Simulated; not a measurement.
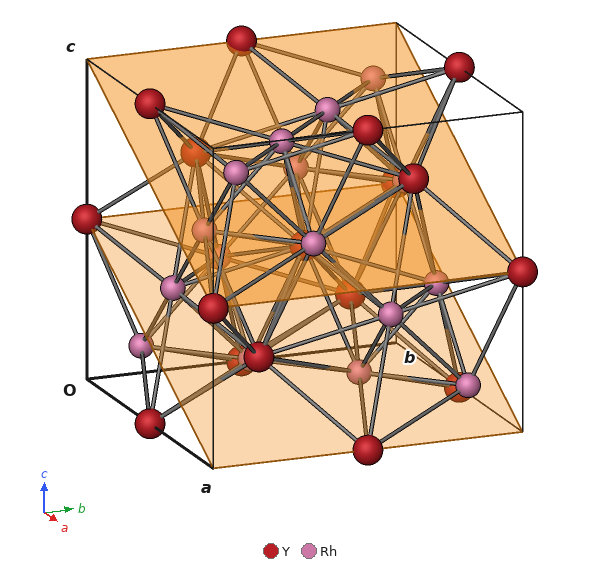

For YRh₂, a calculation's input that goes back to an entry of the Crystallography Open Database (an earlier step may have relaxed or displaced it): every member of one family of equally spaced planes, hx + ky + lz = a whole number, that cuts the unit cell is shaded (one member passes through the origin O, touching the cell only at an edge or corner). The drawing is computed from the coordinates (standard cell, symmetry found to 0.002 Å).

a = 7.546 Å, b = 7.546 Å, c = 7.546 Å, α = 90.00°, β = 90.00°, γ = 90.00°.

> Index the planes.

(1 0 2); the opposite sign names the same planes. The member next to the origin meets the axes a at 1, b never, c at 1/2.

> What is the spacing?

d = 3.375 Å.

> Which atoms of the cell lie in these planes (within 0.03 Å)?

2 of the 8 Y.

> The space group is No. 227, Fd-3m, origin choice 1. How many reflections hkl are equivalent to this one (itself included), and does it occur?

24 reflections are equivalent in the Laue class m-3m. The reflection is systematically absent, by the centring.

Time and hardware: the PBE single point behind this (6 atoms in its input) needed 54 s (wall time) on one thread of Arm Neoverse V2. Command: `dft run input.yaml --threads 1 --pin off --max-ram 2560MiB --backend cpu --events-out ev --progress --plain --runs-dir out`. The host was shared, so the time is rough. The program was a development build.
